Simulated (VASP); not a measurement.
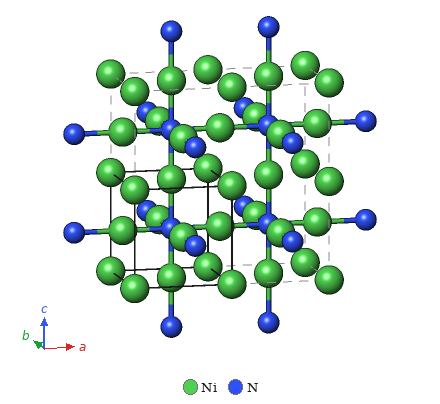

The compound is Ni₄N (space group Pm-3m, No. 221), taken as a cell listed in the Materials Project, as set up for an electronic-structure calculation.

Bonds are taken as N–Ni below 2.1 Å; no other contact counts. Simplification: prune 0- and 1-connected atoms, fold 2-connected ones into links.

Question: What kind of net remains, and which atoms are its nodes?

Answer: A uninodal 6-connected, three-periodic net: N is a 6-connected node. Ni(3c) becomes part of the edges. Ni(1a) drops out.

Question: Which named net is it?

Answer: It is the pcu net, known from NaCl, ReO3 and the B-X framework of perovskite.

Question: Is the net interpenetrated?

Answer: It is a single net, without interpenetration.

Question: Give the point symbol of each node (shortest cycle at each angle).

Answer: N: 4¹²·6³.

Question: Give the first ten terms of the coordination sequence (nodes one, two, three … edges away).

Answer: N: 6, 18, 38, 66, 102, 146, 198, 258, 326, 402.

The PBE single point behind this (5 atoms in its input) took 3.3 min of wall time on one MPI rank of AMD EPYC 7R43 (Zen 3). Launch command: `mpirun -np 1 vasp_std > vasp.out`. The host was shared with other jobs, which can slow a run.
